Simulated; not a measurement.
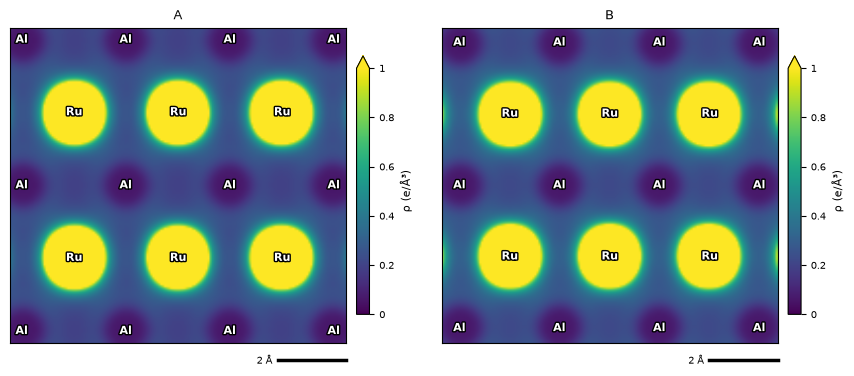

AlRu. The valence charge density (pseudo) of two cells that differ in size and shape, on the (011̄) plane of each (indices in the axes of the calculation cell), at one length scale and on one colour scale; one has 12.9 and the other 13.9 Å³ an atom.

Space group P4/mmm; computed without spin polarisation.

The calculation used DFT, PBEsol, PAW with the program's default frozen-core files, scalar-relativistic.

The density is the valence pseudo-density of a PAW calculation; it isn't the true density close to the nuclei.

**Which is the denser cell? Describe the effect of the change.**

Panel B is the smaller cell, by 8 % in volume. From the larger cell to the smaller, Al–Ru goes from 2.63 to 2.56 Å, and the density at its midpoint from 0.34 to 0.38 e/Å³; the pressure goes from −11 to 6 GPa.

Of two timed runs behind this (inputs of 2 atoms), the shorter needed 5.8 s of wall time and the longer 6.4 s, on one thread of Arm Neoverse V2. The hosts were shared with other jobs. The program was a development build.
